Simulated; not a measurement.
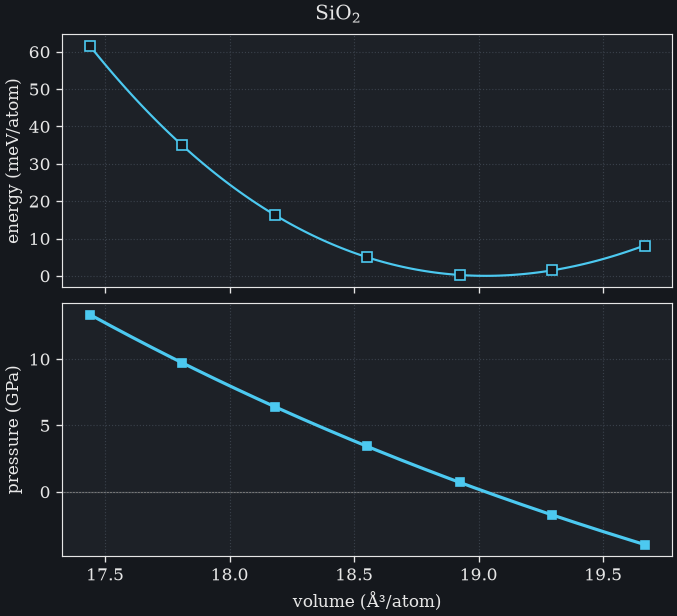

Plotted: energy and pressure against volume for SiO₂, space group Imma (No. 74).

Cell as given: a = 7.030 Å, b = 7.030 Å, c = 7.030 Å, α = 136.18°, β = 94.40°, γ = 101.64°; 12 atoms.

Calculation: plane-wave DFT, no spin polarisation; energies at scaled volumes of the given cell, shape and fractions fixed, counted from the fit's minimum, third-order Birch-Murnaghan fit. Level: PBE.

- k mesh: 6×6×6
- occupations: Fermi–Dirac
- smearing width: 0.05 eV
- potentials: built-in PAW
- wave cutoff: 420 eV
- density cutoff: 1680 eV

The numbers behind the figure:

```csv
volume (Å³/atom),energy (meV/atom),pressure (GPa)
17.44,61.55,13.35
17.81,34.91,9.71
18.18,16.31,6.41
18.55,4.96,3.42
18.92,0.24,0.71
19.30,1.46,-1.74
19.67,8.13,-3.97
```

Keep in mind: shape and atomic fractions are frozen while scaling, which makes layered, chain and framework solids too stiff.

Run time: the PBE equation of state behind this (12 atoms in its input) took 80 s of wall time on 4 threads of Arm Neoverse N1. The host was shared, so the time is rough. The program was a development build.
